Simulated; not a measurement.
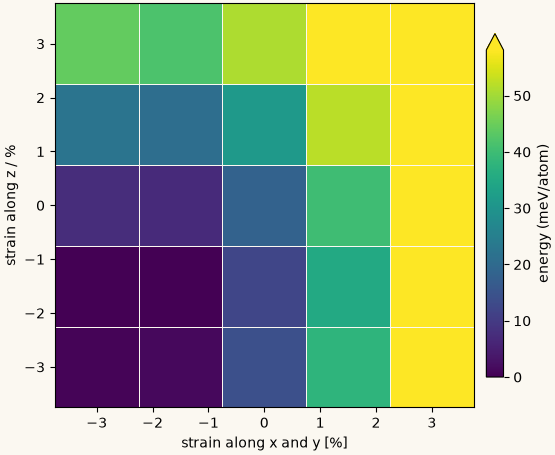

Energy landscape of MgO (P-6m2, No. 187; 2 atoms in the cell). The cell is strained homogeneously, by one strain along x and y and another along z, with fractional coordinates fixed (x along [1 0 0], z along [0 0 1] of the conventional cell). First axis: strain along x and y. Second axis: strain along z. Grid: 5 × 5 points. Points are written as (first, second). Energies: meV/atom, counted from the lowest grid point. The reference cell is the one listed in the database, not relaxed at this level. Computed with an electronic-structure code, DFT LDA, scalar-relativistic, plane waves, PAW. Settings: cutoff 420 eV, k-mesh 9×9×8 in the order of the run's cell vectors, gaussian smearing 0.05 eV, no spin polarisation.

In the figure: one coloured cell a grid point, one colour for all values above the top of the scale. 

### Summarise what can be read from the map.

The lowest grid point is at (−3.0 %, −1.5 %). The bottom of the well lies between grid points, at about (−2.3 %, −2.1 %), about 2.2 meV/atom lower on the interpolated surface. It is the only kind of minimum in the scanned range. The highest grid point, (3.0 %, 3.0 %), lies 100 meV/atom above the lowest. The gap on the k-mesh is 3.6 eV at the lowest point and runs from 2.3 to 3.7 eV over the map.
